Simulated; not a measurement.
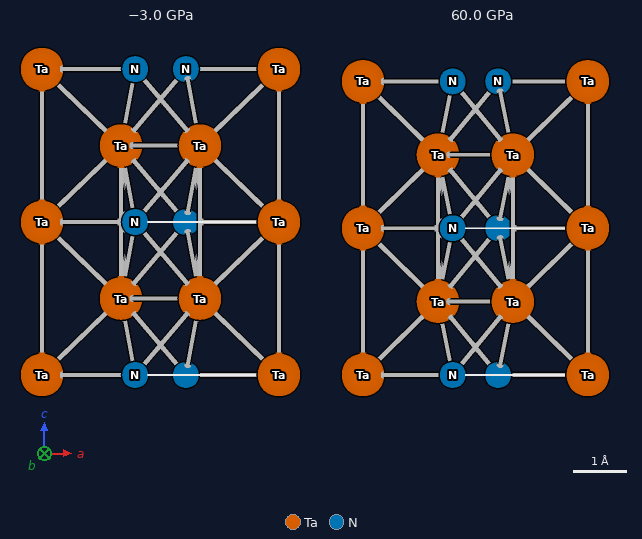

Crystalline TaN (set up in P-62m), relaxed (cell and atoms) at several target pressures. The picture shows the first and the last member. Style: ball-and-stick. Shown: the cell of the calculation, repeated 1 × 1 × 2 with one cell outlined, along the b axis.

Computed with an electronic-structure code: DFT PBEsol, scalar-relativistic, plane waves, PAW. (plane-wave cutoff 420 eV; k-point mesh 12 × 12 × 12; occupations gaussian; smearing width 0.1 eV; no spin polarisation; cell and atoms relaxed; force threshold 0.008 eV/Å)

```csv
pressure (GPa),volume (Å³/atom),a (Å),c (Å)
−3.0,11.316,5.196,2.904
0.0,11.211,5.179,2.896
3.0,11.111,5.162,2.889
8.0,10.954,5.136,2.877
15.0,10.751,5.102,2.861
30.0,?,?,?
60.0,9.777,4.930,2.787
```

**One row is withheld. What does the calculation give there?**

Murnaghan's form V = V₀(1 + B′P/B₀)^(−1/B′), with V₀ = 11.211 Å³ from the row at zero pressure, fits the other rows with B₀ = 329 GPa and B′ = 4.02 (largest miss 0.001 Å³). At 30.0 GPa it gives 11.211 × (1 + 4.02 × 30.0/329)^(−1/4.02) = 10.373 Å³ per atom. The calculation gives 10.374 Å³/atom (a = 5.037 Å, c = 2.833 Å). The estimate is 0.001 Å³/atom too low. From the first member to the last: Ta–Ta 3.333 → 3.169 Å, Ta–Ta 3.000 → 2.846 Å, Ta–Ta 2.904 → 2.787 Å.

The whole series:

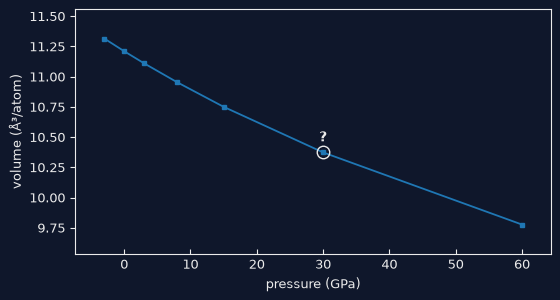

Whether another phase lies lower wasn't checked.

Cost: 7 of the runs behind this (inputs of 6 atoms) took 4.1 to 8.4 min of wall time each (median 5.8 min), on one thread of AMD EPYC (Zen 3) or Arm Neoverse N1. For example: PBEsol cell relaxation, 6.9 min. Launch command: `dft run input.yaml --threads 1 --pin off --max-ram 2560MiB --backend cpu --events-out ev --progress --plain --runs-dir out`. The hosts were shared, and the program was a development build.
